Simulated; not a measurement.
## ZnSe: geometry relaxation (part 2 of 2)

Continued. System: ZnSe (F-43m, 2 atoms in the cell). Method: DFT, LDA, plane waves, PAW, no spin polarisation; cutoff 420 eV, 8×8×8 k-mesh, Fermi–Dirac smearing of 0.02 eV. The structure derives from an entry of the Crystallography Open Database. The geometry comes from this level: PBE.

Geometry of the input (Å; fractional positions):
```
0.0000  2.8659  2.8659
2.8659  0.0000  2.8659
2.8659  2.8659  0.0000
Zn 0.0000  0.0000  0.0000
Se 0.2500  0.2500  0.2500
```

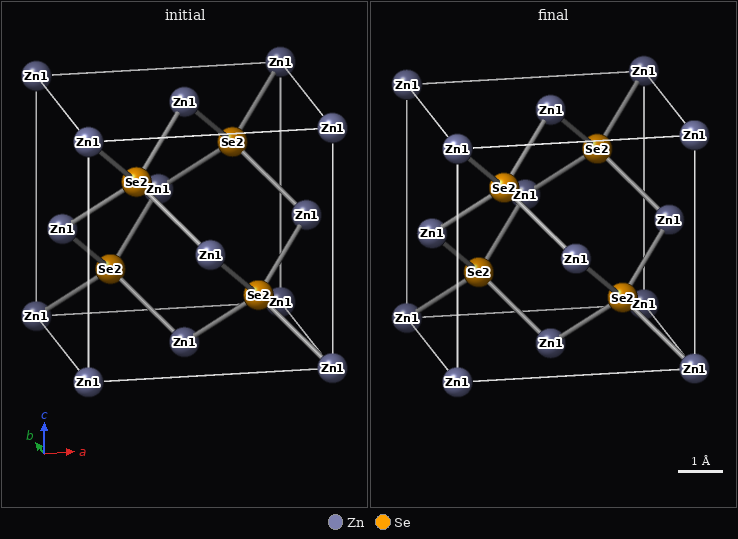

Before (left) and after (right) the relaxation, at one scale (ball-and-stick view of the cell 4 times as large as that of the calculation, set on its symmetry axes, seen slightly off an axis). No atom moves by more than 0.005 Å relative to the cell. Cell: a = b = c 5.732 → 5.568 Å (−2.9 %). Volume −8.3 %. Among the contacts that change: Zn1–Se2 2.482 → 2.411 Å. The space group stays F-43m (No. 216). After 3 geometry steps the energy has fallen by 69.3 meV per cell of the calculation. All forces vanish by symmetry, so only the cell relaxes. Pressure: −5.13 GPa at the start and −0.01 GPa at the end. A last SCF at the same geometry on a re-selected plane-wave basis shifts the energy by +0.9 meV per cell of the calculation. (Atoms are counted from 1 in the order of the input.)

```
basis re-selected at this cell: Δ(F+E_penalty+E_count) = +9.478e-4 eV, ΔP = -0.003 GPa vs the last step (what re-selecting the basis moved, of the pressure what is left beyond the Pulay correction that the steps carried, after the strain that the cell walked since its last selection, with what the two solves' SCF thresholds leave and, on support functions, any second-order correction that the steps lacked; it is no measure of the basis error at this ecutwfc). The dense FFT grid was sized anew with the basis: this SCF ran on 27×27×27 points, the steps before it on 30×30×30, so part of this shift can come from that change (see relax.cell in the input reference). This SCF's stress stands 9.98e-3 GPa from its target on what of the cell is left free (relax.cell.stress_tol is 5.00e-2 GPa) and its largest allowed force component is 1.97e-17 eV/Å (relax.f_tol is 5.00e-3 eV/Å): within both
SCF converged after 6 iterations
Free energy (F): -8630.850236 eV
Harris-Foulkes:  -8630.850236 eV  (|F-HF|=5.46e-12)
Internal energy: -8630.850236 eV  (E = F + TS)
E sigma→0 (E₀):  -8630.850236 eV
Fermi energy:    7.841629 eV
--- Per-component energies (eV) ---
  E_band       = -377.522236
  E_kinetic    = 252.134878
  E_local      = -4323.106428  (includes V_loc(G=0)·N_el)
  E_nonlocal   = 27.338395
  E_hartree    = 2001.449723
  E_xc         = -239.794497
  E_vxc        = -152.900201  (∫ρ·V_xc dr)
  E_paw        = -3582.894438  (= ΣΔE_a)
  E_vpaw       = -183.887313  (= ΣTr[D̂ρ^β])
  E_aug_tail   = -0.000958  (compensation charges beyond the density's cutoff)
  E_ewald      = -2769.751413
  E_core_change = 3.774504  (= ΣΔE_core)
  E_smearing   = -0.000000  (= −TS)
  E_closure    = -0.000000  (closes the sum)
  Σ components = -8630.850236   (vs F -8630.850236, Δ=0.00e0)
--- Forces (eV/Å), atoms counted from 1 ---
  atom   1  Zn     0.00000000     0.00000000    -0.00000000
  atom   2  Se    -0.00000000     0.00000000     0.00000000
  max |Σ_I F_I| component: 2.95e-17 eV/Å
--- Stress (GPa, compression-positive) ---
       -0.009977      -0.000000      -0.000000
       -0.000000      -0.009977       0.000000
       -0.000000       0.000000      -0.009977
  P = ⅓ Tr σ = -0.0100 GPa (-0.100 kbar)
--- Band table (eV; the first three rows and the last of 29) ---
  k-point 0: bands = ["-39.9580", "-39.9580", "-39.9580", "-39.9525", "-39.9525", "-6.4702", "0.3413", "0.3413", "0.3413", "0.7511", "0.7511", "7.2060", "7.2060", "7.2060", "8.4553", "12.9050", "12.9050", "12.9050"]
  k-point 1: bands = ["-39.9580", "-39.9580", "-39.9580", "-39.9524", "-39.9524", "-6.3588", "0.3449", "0.3589", "0.3589", "0.7493", "0.7493", "5.7916", "7.0364", "7.0364", "9.4815", "12.8586", "13.1782", "13.1782"]
  k-point 2: bands = ["-39.9580", "-39.9579", "-39.9579", "-39.9524", "-39.9524", "-6.0677", "0.3946", "0.3974", "0.3974", "0.7508", "0.7508", "3.9521", "6.6783", "6.6783", "9.9008", "13.5745", "13.5745", "13.7649"]
  k-point 28: bands = ["-39.9579", "-39.9578", "-39.9575", "-39.9525", "-39.9523", "-5.2785", "0.4593", "0.5711", "0.7084", "0.7178", "1.0970", "2.1935", "4.1823", "4.2508", "12.5551", "12.8990", "14.1363", "14.7683"]
--- Relaxed structure (4 steps of the walk, 4 accepted, 1 SCFs on fresh bases) ---
  F+E_penalty+E_count = -8630.85023555 eV   max|allowed force component| = 1.966e-17 eV/Å   (the final SCF, on the basis selected at the relaxed cell)
  cell:  # Å, volume = 43.1493 Å³
    - [-5.604909236185147e-34, 2.783862767935517, 2.783862767935517]
    - [2.783862767935517, 5.146325753224546e-33, 2.783862767935517]
    - [2.783862767935517, 2.783862767935517, 3.36294554171109e-33]
  atoms:
    - { symbol: Zn, position: [-6.3981048960719995e-34, 5.502090206031282e-34, 8.386137489599842e-34] }
    - { symbol: Se, position: [0.25, 0.25, 0.25] }
```

### File rho_z.tsv
```
# z_ang	rho[e/angstrom^3]
# format = dft-planar-average/11
# lattice	-0.000000000	2.783862768	2.783862768
# lattice	2.783862768	0.000000000	2.783862768
# lattice	2.783862768	2.783862768	0.000000000
# sites	2
# site	30	0.000000000	0.000000000	-0.000000000
# site	34	1.391931384	1.391931384	1.391931384
0.000000	1.345480e0
0.145814	1.262008e0
0.291628	1.045071e0
0.437442	9.203678e-1
0.583256	1.004769e0
0.729070	1.254390e0
0.874884	1.496271e0
1.020698	1.530793e0
1.166512	1.301160e0
1.312325	9.380580e-1
1.458139	6.112631e-1
1.603953	3.933725e-1
1.749767	2.687394e-1
1.895581	1.999647e-1
2.041395	1.591564e-1
2.187209	1.310403e-1
2.333023	1.107445e-1
2.478837	9.832848e-2
2.624651	9.381833e-2
2.770465	9.792553e-2
2.916279	1.136349e-1
3.062093	1.449021e-1
3.207907	2.010918e-1
3.353721	3.072454e-1
3.499535	5.062063e-1
3.645349	8.204716e-1
3.791163	1.164302e0
```

### File v_z.tsv
```
# z_ang	v_es[eV]	v_tot[eV]
# format = dft-planar-average/11
# xc	lda
# density_cutoff_ev	1680
# datasets	Zn=:simpson_from_first_knot:soft:shift=-1931363	Se=:simpson_from_first_knot:soft:shift=-2261459
# lattice	-0.000000000	2.783862768	2.783862768
# lattice	2.783862768	0.000000000	2.783862768
# lattice	2.783862768	2.783862768	0.000000000
# sites	2
# site	30	0.000000000	0.000000000	-0.000000000
# site	34	1.391931384	1.391931384	1.391931384
0.000000	4.546592e-1	-1.155966e1
0.145814	-3.880567e-1	-1.272861e1
0.291628	-6.455177e-1	-1.315145e1
0.437442	-3.213289e-1	-1.284507e1
0.583256	4.234329e-1	-1.199332e1
0.729070	1.421624e0	-1.079125e1
0.874884	2.542095e0	-9.396148e0
1.020698	3.618460e0	-7.978661e0
1.166512	4.459309e0	-6.715151e0
1.312325	5.030316e0	-5.640425e0
1.458139	5.547413e0	-4.568737e0
1.603953	6.179142e0	-3.371671e0
1.749767	7.004630e0	-2.000491e0
1.895581	8.065150e0	-4.289807e-1
2.041395	9.202422e0	1.174529e0
2.187209	1.009717e1	2.470821e0
2.333023	1.056440e1	3.248295e0
2.478837	1.068874e1	3.566453e0
2.624651	1.058251e1	3.511856e0
2.770465	1.018391e1	3.001282e0
2.916279	9.350424e0	1.879310e0
3.062093	8.161978e0	2.158171e-1
3.207907	6.819194e0	-1.778007e0
3.353721	5.460043e0	-3.905930e0
3.499535	4.143184e0	-6.018721e0
3.645349	2.892756e0	-8.009010e0
3.791163	1.644249e0	-9.885293e0
```

### Trajectory as extended XYZ (Å, eV, eV/Å), 5 frames, from step=1 to step=5
```
2
Lattice="0.0000 2.8659 2.8659 2.8659 0.0000 2.8659 2.8659 2.8659 0.0000" Properties=species:S:1:pos:R:3:forces:R:3 step=1 energy=-8630.78192 pressure_GPa=-5.13
Zn    0.0000    0.0000    0.0000    0.0000   0.0000   0.0000
Se    1.4330    1.4330    1.4330    0.0000   0.0000   0.0000
2
Lattice="0.0000 2.8001 2.8001 2.8001 0.0000 2.8001 2.8001 2.8001 0.0000" Properties=species:S:1:pos:R:3:forces:R:3 step=2 energy=-8630.84806 pressure_GPa=-1.21
Zn    0.0000    0.0000    0.0000    0.0000   0.0000   0.0000
Se    1.4000    1.4000    1.4000    0.0000   0.0000   0.0000
2
Lattice="0.0000 2.7810 2.7810 2.7810 0.0000 2.7810 2.7810 2.7810 0.0000" Properties=species:S:1:pos:R:3:forces:R:3 step=3 energy=-8630.85113 pressure_GPa=0.22
Zn    0.0000    0.0000    0.0000    0.0000   0.0000   0.0000
Se    1.3905    1.3905    1.3905    0.0000   0.0000   0.0000
2
Lattice="0.0000 2.7839 2.7839 2.7839 0.0000 2.7839 2.7839 2.7839 0.0000" Properties=species:S:1:pos:R:3:forces:R:3 step=4 energy=-8630.85118 pressure_GPa=-0.01
Zn    0.0000    0.0000    0.0000    0.0000   0.0000   0.0000
Se    1.3919    1.3919    1.3919    0.0000   0.0000   0.0000
2
Lattice="0.0000 2.7839 2.7839 2.7839 0.0000 2.7839 2.7839 2.7839 0.0000" Properties=species:S:1:pos:R:3:forces:R:3 step=5 energy=-8630.85024 pressure_GPa=-0.01
Zn    0.0000    0.0000    0.0000    0.0000   0.0000   0.0000
Se    1.3919    1.3919    1.3919    0.0000   0.0000   0.0000
```

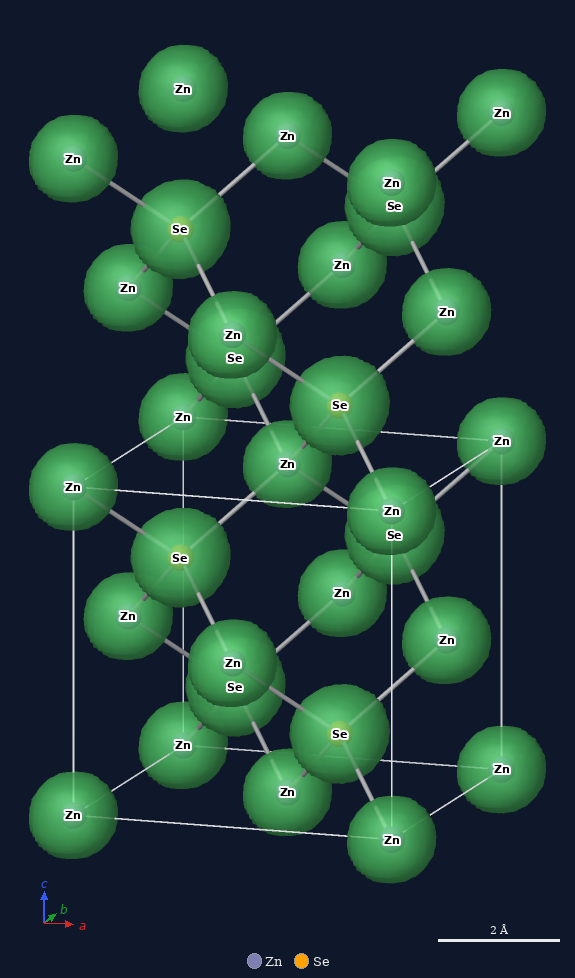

Isosurface of the valence electron density at 1 e/Å³ (green), seen slightly off an axis. Sticks mark near contacts. The outline is the cell set on symmetry axes. At this value the density breaks into separate islands; it holds about 70 % of the electrons treated as valence. It is pinched off along the Zn–Se (2.41 Å) contacts. On the grid the lowest density along these lines, outside the cores, is 0.46 e/Å³ (Zn–Se, 2.41 Å). The plotted fields are those of the smooth pseudo-waves, so they aren't physical inside the PAW spheres.

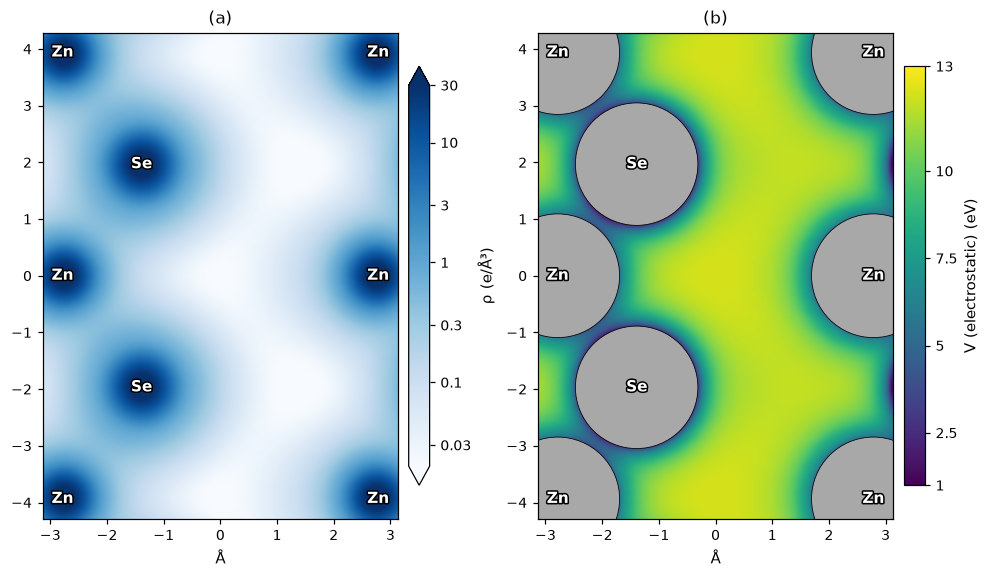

(a) valence charge density (pseudo); (b) electrostatic potential energy of an electron on the (101) plane of the conventional cell. Grey discs, where drawn, cover atomic cores. Atoms in the plane: Zn and Se. Zn–Se (2.41 Å): ρ at the midpoint is about 0.5 e/Å³. Away from the nuclei the density in this plane falls to 0.02 e/Å³ at its lowest. Outside the cores the potential energy rises away from the atoms and is highest about 2.4 Å from the nearest atoms; outside the discs it spans about 11 eV, and its zero is arbitrary.

Run time: the LDA relaxation behind this (2 atoms in its input) needed 11 s of wall time on 2 threads of Arm Neoverse N1. The command was `dft run input.yaml --threads 2 --pin off --max-ram 2211MiB --backend cpu --events-out ev --progress --plain --runs-dir out`. The host was shared with other jobs. The program was a development build.
